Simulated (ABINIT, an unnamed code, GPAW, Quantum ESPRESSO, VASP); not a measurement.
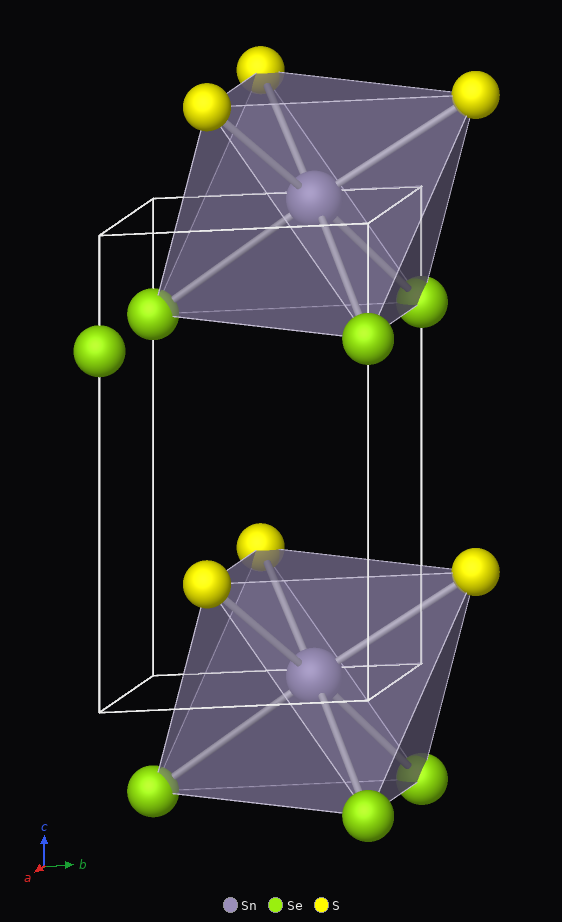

SnSeS, space group P3m1 (No. 156), a = 3.760 Å, b = 3.760 Å, c = 6.364 Å, α = 90.00°, β = 90.00°, γ = 120.00° (25.98 Å³/atom). An orthographic polyhedral view of the structure, slightly off an axis. The edges of the conventional unit cell are marked. A few atoms beyond the faces are included. The cell is a structure listed in the Materials Project. It needn't be the stable form of this composition.

The cell was scaled uniformly, at fixed shape and fractional positions, in five programs or potential sets. Alike in all runs: functional PBE; k mesh 8 × 8 × 4 on the run's cell of 3 atoms; occupations fermi-dirac, width 0.05 eV; no spin polarisation; no spin-orbit coupling.

Energies from VASP (PBE potentials, release 64 Sn_d, Se, S):

| volume (Å³/atom) | E − E(lowest point) (meV/atom) |
| --- | --- |
| 24.417 | 46.91 |
| 24.936 | 27.25 |
| 25.456 | 13.31 |
| 25.975 | 4.47 |
| 26.495 | 0.20 |
| 27.015 | 0.00 |
| 27.534 | 3.44 |

### What equilibrium volume and bulk modulus do these points give?

V0 = 26.78 Å³/atom, B0 = 60.9 GPa and B0′ = 4.8. V0 lies 3.1 % above the volume of the cell as given.

The same fit in all programs:

| program | V0 (Å³/atom) | B0 (GPa) | B0′ |
| --- | --- | --- | --- |
| VASP (PBE potentials, release 64 Sn_d, Se, S) | 26.78 | 60.9 | 4.8 |
| ABINIT (JTH PAW PBE v2.0) | 26.77 | 61.3 | 4.4 |
| Quantum ESPRESSO (SSSP 1.3 efficiency) | ? | ? | ? |
| GPAW (PAW data 1.2.1) | 26.69 | 61.3 | 4.8 |
| unnamed-code LAPW (all-electron) | 26.77 | 60.8 | 4.8 |

### What does Quantum ESPRESSO (SSSP 1.3 efficiency) give?

V0 = 26.81 Å³/atom, B0 = 60.9 GPa and B0′ = 4.8. The other rows span 26.69 to 26.78 Å³/atom and 60.8 to 61.3 GPa.

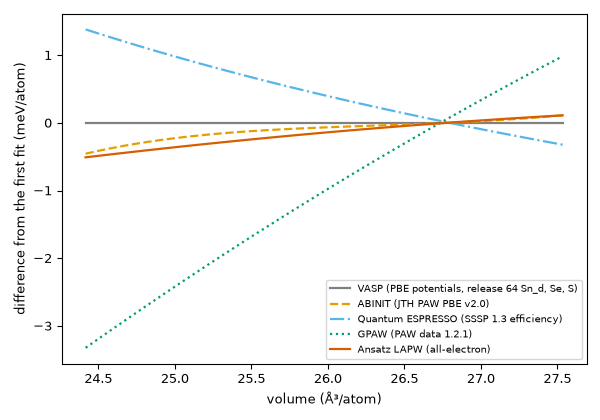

Each fitted curve, counted from its own minimum, less that of VASP (PBE potentials, release 64 Sn_d, Se, S). With one functional throughout, the spread comes from potentials, basis sets and numerical settings; B0′ is uncertain by a few tenths over so narrow a range.

Caveat: the cell was scaled at fixed shape and fractional positions, which overstates the stiffness of a crystal with free parameters, most of all of layers and chains; GGAs such as PBE, without a dispersion term, bind van der Waals layers too weakly, while LDA tends to overbind them.

Cost of the runs:

|  | VASP | ABINIT | Quantum ESPRESSO | GPAW | unnamed code |
| --- | --- | --- | --- | --- | --- |
| wall time | – | – | – | – | 143 s |
| run on | 1 core | 1 thread | 1 thread | 1 thread | 2 threads |
| processor | Intel Xeon Platinum 8559C (Emerald Rapids) | Arm Neoverse V2 | Arm Neoverse V2 | Arm Neoverse V1 | Arm Neoverse V2 |
| launch command | `mpirun -np 1 vasp_std > vasp.out` | `abinit run.abi > log 2>&1` | `OMP_NUM_THREADS=1 pw.x -in pw.in > pw.out` | `OMP_NUM_THREADS=1 python run.py` | not recorded |

Each run was timed once on a shared host, so it is rough. Each covers the whole scan over volumes. The unnamed code was a development build. The version of Quantum ESPRESSO was 7.5.
